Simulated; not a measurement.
# What a change does: single-point calculation on Cu2WS4

System: Cu2WS4 (I-42m, 7 atoms in the cell).
Method of run 1: DFT, r2SCAN, plane waves, PAW, spin-polarised.

The structure derives from an entry of the Crystallography Open Database. Text and figures count atoms from 1; the logs count them from 0 in places.

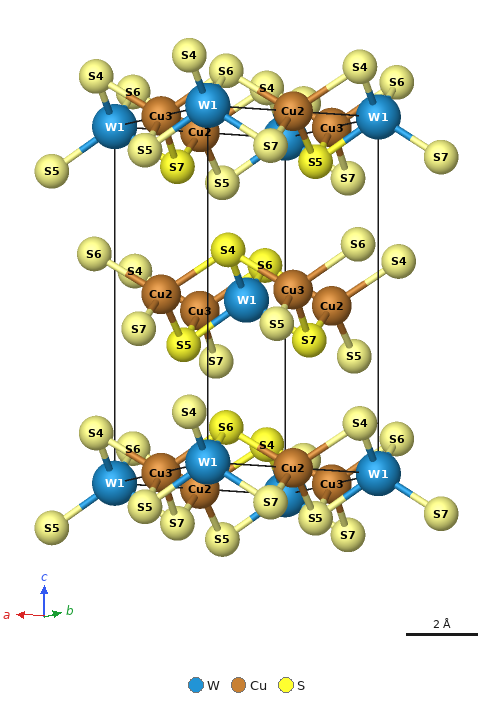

**Figure 1.** The structure (ball-and-stick view of the cell 2 times as large as that of the calculation, set on its symmetry axes, seen at an oblique angle; neighbours outside the cell are drawn fainter; atoms are numbered from 1 in the order of the input).

### The input, run 1
```yaml
crystal:
  lattice:
    - [-2.76192073, 2.76192073, 5.10792084]
    - [2.76192073, -2.76192073, 5.10792084]
    - [2.76192073, 2.76192073, -5.10792084]
  atoms:
    - { symbol: W, position: [0.0, 0.0, 0.0] }
    - { symbol: Cu, position: [0.0, 0.5, 0.5] }
    - { symbol: Cu, position: [0.5, 0.0, 0.5] }
    - { symbol: S, position: [0.357, 0.357, 0.4762] }
    - { symbol: S, position: [0.643, 0.1192, 0.0] }
    - { symbol: S, position: [0.8808, 0.8808, 0.5238] }
    - { symbol: S, position: [0.1192, 0.643, 0.0] }
kpoints:
  mp_grid: { grid: [5, 5, 5], shift: [0, 0, 0] }
magnetization:
  spin_polarized: true
scf:
  occupations: { method: fermi_dirac, width: 0.0249 }
  mixing: { algorithm: anderson, beta: 0.2 }
hamiltonian:
  pseudopotentials: { kind: paw }
  xc: r2scan
basis:
  ecutwfc: 500
output:
  forces: true
  stress: true
  eigenvalues: true
  write_density: true
  write_potential: true
  elf: true
  volumetric_format: npy
```

Command:
```bash
dft run input.yaml --threads 1 --pin off --max-ram 2560MiB --backend cpu --events-out ev --progress --plain --runs-dir out
```

Hardware: 1 thread of AMD EPYC (Zen 3), 192 GiB of memory available, shared host.

### Output, shortened to warnings, some set-up lines, iterations and results (run 1)
```
Basis set: ecut = 500 eV, 3995 PW (Γ), exchange–correlation on 192×192×192 points (64 copies of the dense FFT grid, shifted against one another)
Symmetry: 8 space group operations
k-points: 18 of 125 (time reversal used)
Initial density: superposition of atomic densities (chi_scale 0.1, normalization cell, long waves kept (reshape's long-wave potential 0.00 eV rms))
[...]
SCF iter   1: F=—  HF=-27287.332027 eV  |F-HF|=—  |Δ(HF+E_count)|=         —  Δρ=2.41e-2 (↑2.41e-2 ↓2.41e-2)  dr2=4.53e0  dr2_τ=4.43e-2  dr2_m=0.00e0  M=0.000 μB ∫|m|=0.000 …
SCF iter   2: F=—  HF=-27286.924196 eV  |F-HF|=—  |Δ(HF+E_count)|=   4.08e-1  Δρ=1.61e-2 (↑1.61e-2 ↓1.61e-2)  dr2=1.86e0  dr2_τ=1.41e-2  dr2_m=0.00e0  M=0.000 μB ∫|m|=0.000 …
SCF iter   3: F=—  HF=-27282.353817 eV  |F-HF|=—  |Δ(HF+E_count)|=    4.57e0  Δρ=5.39e-2 (↑3.32e-2 ↓5.39e-2)  dr2=5.33e0  dr2_τ=1.26e-1  dr2_m=1.88e0  M=3.769 μB ∫|m|=3.771 …
SCF iter   4: F=—  HF=-27285.988978 eV  |F-HF|=—  |Δ(HF+E_count)|=         —  Δρ=3.91e-2 (↑3.91e-2 ↓3.19e-2)  dr2=8.18e-1  dr2_τ=6.38e-2  dr2_m=1.63e0  M=0.000 μB ∫|m|=0.544 …
SCF iter   5: F=—  HF=-27286.188530 eV  |F-HF|=—  |Δ(HF+E_count)|=   2.00e-1  Δρ=3.15e-2 (↑3.15e-2 ↓2.66e-2)  dr2=5.60e-1  dr2_τ=8.44e-3  dr2_m=1.09e0  M=0.000 μB ∫|m|=0.456 …
[... 11 lines ...]
SCF iter  17: F=—  HF=-27286.793314 eV  |F-HF|=—  |Δ(HF+E_count)|=   7.78e-7  Δρ=5.29e-6 (↑5.29e-6 ↓5.29e-6)  dr2=1.77e-7  dr2_τ=8.20e-10  dr2_m=0.00e0  M=0.000 μB ∫|m|=0.000 …
SCF iter  18: F=—  HF=-27286.793314 eV  |F-HF|=—  |Δ(HF+E_count)|=   4.91e-8  Δρ=7.50e-6 (↑7.50e-6 ↓7.50e-6)  dr2=2.35e-7  dr2_τ=7.90e-10  dr2_m=0.00e0  M=0.000 μB ∫|m|=0.000 …
SCF iter  19: F=—  HF=-27286.793315 eV  |F-HF|=—  |Δ(HF+E_count)|=   2.97e-7  Δρ=3.71e-6 (↑3.71e-6 ↓3.71e-6)  dr2=6.62e-8  dr2_τ=1.55e-10  dr2_m=0.00e0  M=0.000 μB ∫|m|=0.000 …
SCF iter  20: F=-27286.793315 eV  HF=-27286.793315 eV  |F-HF|=2.93e-8  |Δ(HF+E_count)|=   1.13e-8  Δρ=2.93e-6 (↑2.93e-6 ↓2.93e-6)  dr2=4.14e-8  dr2_τ=9.59e-11  dr2_m=0.00e0  …
SCF 1 converged in 20 iterations: F = -27286.793315 eV  dr2 = 4.14e-8
this state was not tested for a lower state beside it, because the mixer in use, unlike msr1, does not test its closes by its own steps (another_mixer; see scf.mixing.algorithm and scf.lower_state_search)
SCF converged after 20 iterations
Magnetization: 0.0000 μB (38.0000 up, 38.0000 down)
Absolute magnetization: 0.0000 μB (∫|ρ↑−ρ↓|)
Spin contamination: 0.0000 ħ² per cell (⟨S²⟩ above its minimum at these occupations)
Per-site moments (μB) at R_I (Å): [(0.0, 0.9163676027008892), (0.0, 0.9494807854696918), (0.0, 0.9494807854696918), (0.0, 0.9163676027008892), (0.0, 0.9163676027008892), (0.0, 0.9163676027008892), (0.0, 0.9163676027008892)]
Free energy (F): -27286.793315 eV
Harris-Foulkes:  -27286.793315 eV  (|F-HF|=2.93e-8)
Internal energy: -27286.793315 eV  (E = F + TS)
E sigma→0 (E₀):  -27286.793315 eV
Fermi energy:    6.913421 eV
--- Per-component energies (eV) ---
  E_band       = -1487.705467
  E_kinetic    = 1473.089224
  E_local      = -15529.445060  (includes V_loc(G=0)·N_el)
  E_nonlocal   = 914.429451
  E_hartree    = 6816.984252
  E_xc         = -779.874870
  E_vxc        = -882.287261  (∫ρ·V_xc dr)
  E_paw        = -14393.490872  (= ΣΔE_a)
  E_vpaw       = -1146.694554  (= ΣTr[D̂ρ^β])
  E_aug_tail   = 0.000246  (compensation charges beyond the density's cutoff)
  E_vtau       = 49.260937  (kinetic-family band-sum trace: ∫τ·v_τ [+ j·A + Jᵃ·Aᵃ] dr)
  E_ewald      = -5786.856454
  E_core_change = -1.629232  (= ΣΔE_core)
  E_smearing   = -0.000000  (= −TS)
  E_closure    = -0.000000  (closes the sum)
  Σ components = -27286.793315   (vs F -27286.793315, Δ=0.00e0)
--- Forces (eV/Å), atoms counted from 1 ---
  atom   1  W      0.00000000     0.00000000     0.00000000
  atom   2  Cu    -0.00000000     0.00000000     0.00000000
  atom   3  Cu     0.00000000     0.00000000     0.00000000
  atom   4  S      0.09692100     0.09692100     0.52913292
  atom   5  S      0.09692100    -0.09692100    -0.52913292
  atom   6  S     -0.09692100    -0.09692100     0.52913292
  atom   7  S     -0.09692100     0.09692100    -0.52913292
  max |Σ_I F_I| component: 1.11e-16 eV/Å
--- Stress (GPa, compression-positive) ---
       -0.511008      -0.000000       0.000000
       -0.000000      -0.511008      -0.000000
        0.000000      -0.000000       2.748346
  P = ⅓ Tr σ = 0.5754 GPa (5.754 kbar)
```

For run 2 the input was changed thus:
```diff
-  mixing: { algorithm: anderson, beta: 0.2 }
+  mixing: { preconditioner: kerker }
+  dispersion: d3bjatm
-  ecutwfc: 500
+  ecutwfc: "350 eV"
```

What does this change do to the results?

The total energies belong to different models, so their difference says nothing on which is more stable or more accurate. The pressure goes from 0.58 to −0.23 GPa. The SCF takes 15 iterations against 20. The plane waves at Γ go from 3995 to 2331.

### Output, shortened to warnings, some set-up lines, iterations and results (run 2)
```
Warning: basis.ecutwfc = 350 eV is below the records' recommended 500 eV, and the density's cutoff is lower with it unless basis.ecutrho_ratio is high enough to keep the records' density cutoff: compare with a run at a higher cutoff
Basis set: ecut = 350 eV, 2331 PW (Γ), exchange–correlation on 160×160×160 points (64 copies of the dense FFT grid, shifted against one another)
Symmetry: 8 space group operations
k-points: 18 of 125 (time reversal used)
Initial density: superposition of atomic densities (chi_scale 0.1, normalization cell, long waves kept (reshape's long-wave potential 0.00 eV rms))
[...]
SCF iter   1: F=—  HF=-27288.181674 eV  |F-HF|=—  |Δ(HF+E_count)|=         —  Δρ=2.40e-2 (↑2.40e-2 ↓2.40e-2)  dr2=4.51e0  dr2_τ=4.50e-2  dr2_m=0.00e0  M=0.000 μB ∫|m|=0.000 …
SCF iter   2: F=—  HF=-27287.744234 eV  |F-HF|=—  |Δ(HF+E_count)|=   4.37e-1  Δρ=1.53e-2 (↑1.53e-2 ↓1.53e-2)  dr2=1.55e0  dr2_τ=1.58e-2  dr2_m=0.00e0  M=0.000 μB ∫|m|=0.000 …
SCF iter   3: F=—  HF=-27283.357947 eV  |F-HF|=—  |Δ(HF+E_count)|=    4.39e0  Δρ=4.24e-2 (↑3.41e-2 ↓4.24e-2)  dr2=3.94e0  dr2_τ=1.17e-1  dr2_m=1.57e0  M=3.626 μB ∫|m|=3.628 …
SCF iter   4: F=—  HF=-27286.939805 eV  |F-HF|=—  |Δ(HF+E_count)|=         —  Δρ=3.39e-2 (↑3.05e-2 ↓3.39e-2)  dr2=7.03e-1  dr2_τ=5.92e-2  dr2_m=1.37e0  M=0.000 μB ∫|m|=0.518 …
SCF iter   5: F=—  HF=-27287.335597 eV  |F-HF|=—  |Δ(HF+E_count)|=   3.96e-1  Δρ=2.46e-2 (↑2.46e-2 ↓1.65e-2)  dr2=4.15e-1  dr2_τ=4.67e-3  dr2_m=5.32e-1  M=0.000 μB ∫|m|=0.373 …
[... 6 lines ...]
SCF iter  12: F=—  HF=-27287.649095 eV  |F-HF|=—  |Δ(HF+E_count)|=   3.09e-5  Δρ=7.22e-5 (↑7.22e-5 ↓7.22e-5)  dr2=6.18e-5  dr2_τ=1.36e-7  dr2_m=0.00e0  M=0.000 μB ∫|m|=0.000 …
SCF iter  13: F=—  HF=-27287.649117 eV  |F-HF|=—  |Δ(HF+E_count)|=   2.16e-5  Δρ=1.50e-5 (↑1.50e-5 ↓1.50e-5)  dr2=2.90e-6  dr2_τ=2.45e-8  dr2_m=0.00e0  M=0.000 μB ∫|m|=0.000 …
SCF iter  14: F=—  HF=-27287.649118 eV  |F-HF|=—  |Δ(HF+E_count)|=   1.39e-6  Δρ=2.31e-5 (↑2.31e-5 ↓2.31e-5)  dr2=2.88e-6  dr2_τ=4.92e-9  dr2_m=0.00e0  M=0.000 μB ∫|m|=0.000 …
SCF iter  15: F=-27287.649118 eV  HF=-27287.649118 eV  |F-HF|=3.81e-8  |Δ(HF+E_count)|=   8.74e-8  Δρ=2.72e-6 (↑2.72e-6 ↓2.72e-6)  dr2=7.55e-8  dr2_τ=8.62e-10  dr2_m=0.00e0  …
SCF 1 converged in 15 iterations: F = -27287.649118 eV  dr2 = 7.55e-8
SCF converged after 15 iterations
Magnetization: 0.0000 μB (38.0000 up, 38.0000 down)
Absolute magnetization: 0.0000 μB (∫|ρ↑−ρ↓|)
Spin contamination: 0.0000 ħ² per cell (⟨S²⟩ above its minimum at these occupations)
Per-site moments (μB) at R_I (Å): [(0.0, 0.9163676027008892), (0.0, 0.9494807854696918), (0.0, 0.9494807854696918), (0.0, 0.9163676027008892), (0.0, 0.9163676027008892), (0.0, 0.9163676027008892), (0.0, 0.9163676027008892)]
Free energy (F): -27287.649118 eV
Harris-Foulkes:  -27287.649118 eV  (|F-HF|=3.81e-8)
Internal energy: -27287.649118 eV  (E = F + TS)
E sigma→0 (E₀):  -27287.649118 eV
Fermi energy:    6.912838 eV
--- Per-component energies (eV) ---
  E_band       = -1487.808742
  E_kinetic    = 1473.186775
  E_local      = -15529.442750  (includes V_loc(G=0)·N_el)
  E_nonlocal   = 914.514101
  E_hartree    = 6817.053231
  E_xc         = -779.871482
  E_vxc        = -882.266362  (∫ρ·V_xc dr)
  E_paw        = -14393.704768  (= ΣΔE_a)
  E_vpaw       = -1147.150491  (= ΣTr[D̂ρ^β])
  E_aug_tail   = 0.001729  (compensation charges beyond the density's cutoff)
  E_vtau       = 49.249322  (kinetic-family band-sum trace: ∫τ·v_τ [+ j·A + Jᵃ·Aᵃ] dr)
  E_ewald      = -5786.856454
  E_disp       = -0.900268  (pairwise vdW)
  E_core_change = -1.629232  (= ΣΔE_core)
  E_smearing   = -0.000000  (= −TS)
  E_closure    = 0.000000  (closes the sum)
  Σ components = -27287.649118   (vs F -27287.649118, Δ=0.00e0)
--- Forces (eV/Å), atoms counted from 1 ---
  atom   1  W      0.00000000     0.00000000    -0.00000000
  atom   2  Cu    -0.00000000    -0.00000000    -0.00000000
  atom   3  Cu    -0.00000000    -0.00000000     0.00000000
  atom   4  S      0.10010480     0.10010480     0.53851636
  atom   5  S      0.10010480    -0.10010480    -0.53851636
  atom   6  S     -0.10010480    -0.10010480     0.53851636
  atom   7  S     -0.10010480     0.10010480    -0.53851636
  max |Σ_I F_I| component: 1.11e-16 eV/Å
--- Stress (GPa, compression-positive) ---
       -1.306508      -0.000000       0.000000
       -0.000000      -1.306508      -0.000000
        0.000000      -0.000000       1.917180
  P = ⅓ Tr σ = -0.2319 GPa (-2.319 kbar)
```

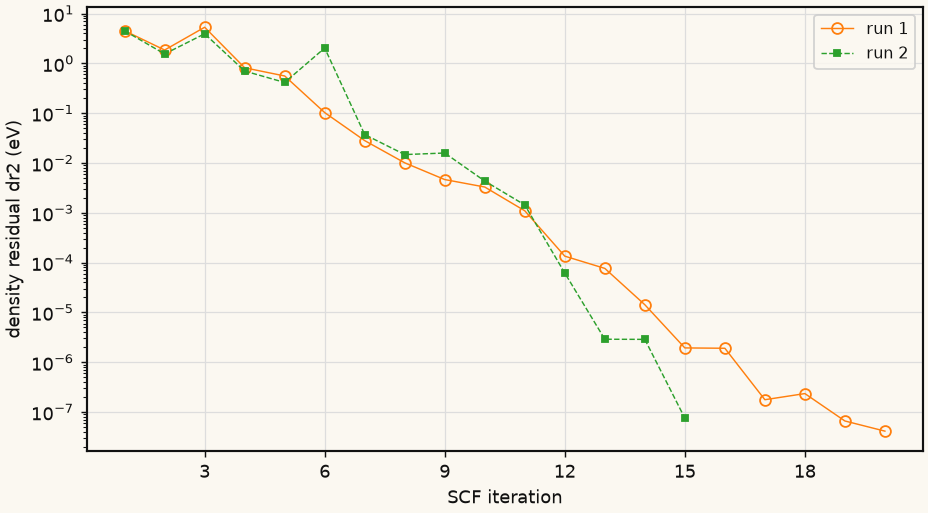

**Figure 2.** Convergence of the two runs: density residual dr2 against the SCF iteration. Run 1 takes 20 iterations in all, and run 2 takes 15.

### The two runs side by side

```tsv
quantity	run 1	run 2
outcome	converged	converged
free energy per atom (eV)	−3898.1133	−3898.2356
gap on the mesh (eV)	1.50	1.50
net moment of the cell (μB)	0.00	0.00
absolute moment of the cell (μB)	0.00	0.00
pressure (GPa)	0.58	−0.23
largest force (eV/Å)	0.547	0.557
SCF iterations	20	15
irreducible k-points	18	18
plane waves at Γ	3995	2331
wall time (shared host)	1.8 min	80 s
```

For both runs: Spin–orbit coupling is left out, which matters for W. For run 1: Warnings: spin is on but no starting moments are given; no lower state was ruled out. For run 2: These settings are looser than, or depart from, a standard set-up, so the numbers are not reference values for this system. Warnings: the cutoff is below the recommended one; spin is on but no starting moments are given.
